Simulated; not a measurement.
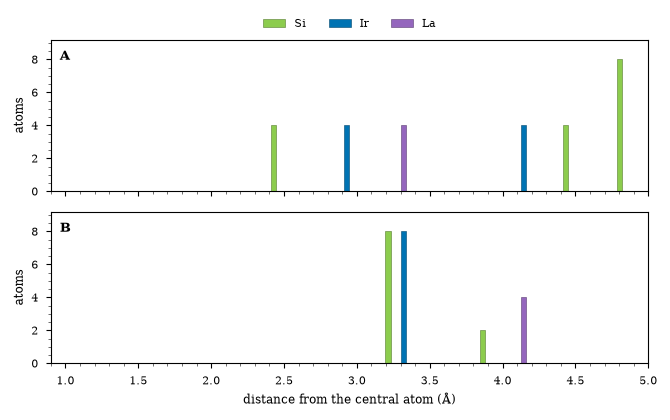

Neighbour shells computed from the structure of LaSi2Ir2: each bar gives the number of atoms of one element at one distance (within 0.03 Å) from a central atom. It is based on the geometry relaxed with DFT, PAW plane waves, pbe.

```
a = 4.141 Å, b = 4.141 Å, c = 10.369 Å, α = 90.00°, β = 90.00°, γ = 90.00°
Si1  0.5000  0.5000  0.8724
Si2  0.0000  0.0000  0.6276
Ir3  0.5000  0.0000  0.7500
Ir4  0.0000  0.5000  0.7500
La5  0.0000  0.0000  0.0000
Si6  0.0000  0.0000  0.3724
Si7  0.5000  0.5000  0.1276
Ir8  0.0000  0.5000  0.2500
Ir9  0.5000  0.0000  0.2500
La10  0.5000  0.5000  0.5000
```

> Which atom of the list is the centre of each panel?

panel A: Ir3 (or an equivalent site: Ir4, Ir8, Ir9); panel B: La5 (or an equivalent site: La10).

> Read off the nearest shells (six at most) of each panel.

Panel A: 4 Si at 2.43 Å, 4 Ir at 2.93 Å, 4 La at 3.32 Å, 4 Ir at 4.14 Å, 4 Si at 4.43 Å, 8 Si at 4.80 Å
Panel B: 8 Si at 3.21 Å, 8 Ir at 3.32 Å, 2 Si at 3.86 Å, 4 La at 4.14 Å

Time and hardware: the run behind this (5 atoms in its input) needed 43 s of wall time on 2 threads of Arm Neoverse V2. Launch command: `dft run input.yaml --threads 2 --pin off --max-ram 3584MiB --backend cpu --events-out ev --progress --plain --runs-dir out`. The host was shared, so the time is rough. The program was a development build.
